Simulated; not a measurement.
```
Ta N
1.0
     3.07862    0.00000    0.00000
    -1.53931    2.66616    0.00000
     0.00000    0.00000    4.82326
Ta N
2 1
Direct
  0.66667 0.33333 0.74626
  0.33333 0.66667 0.25374
  0.00000 0.00000 0.00000
```

Space group P-3m1; a cell that goes back to a database of computed crystals (as listed there, or changed since), not necessarily the ambient phase; computed without spin polarisation.

Theory: DFT PBEsol, scalar-relativistic, plane waves, PAW.

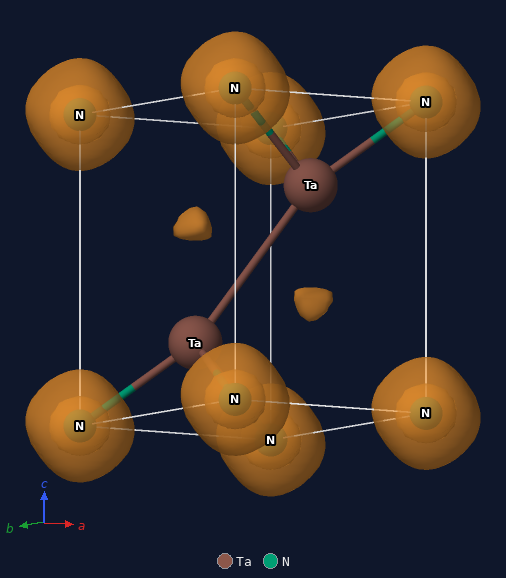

Ta2N. Isosurface of the electron localisation function at 0.7 (orange), seen at an oblique angle. Only the valence region is drawn (cores and ρ < 0.01 e/Å³ removed). Sticks mark near contacts.

Core electrons are frozen (PAW), and the valence fields are smoothed inside the atomic spheres.

Question: Identify the bonds, lone pairs and shells in this picture.

Answer: The surface consists of one region wrapped around N (its valence shell) and two pockets between the atoms, centred on no nucleus (multi-centre or interstitial), counted in one cell of 3 atoms. Any copies at cell faces, edges or corners count once. Along the contacts the grid gives the following. Ta–N (2.16 Å): the ELF peaks at about 0.80 in the valence shell of N, 0.6 Å from its nucleus, and drops to about 0.20 between the two atoms; no shared electron pair shows on this line. Ta–Ta (2.97 Å): the ELF is about 0.35 at the midpoint.

Question: Does the calculation give a band gap?

Answer: It has no gap at the Fermi level in this calculation; for some compounds with open d or f shells that is a failure of the functional, or of the magnetic order tried, and not a property.

Run time: a run of the PBEsol cell relaxation behind this (3 atoms in its input) took 3.2 min of wall time on one thread of Intel Xeon at 2.5 GHz (Skylake/Cascade Lake), with a peak memory of 0.53 GiB. The command was `dft run input.yaml --threads 1 --pin off --max-ram 2560MiB --backend cpu --events-out ev --progress --plain --runs-dir out`. The host was shared, and the program was a development build.
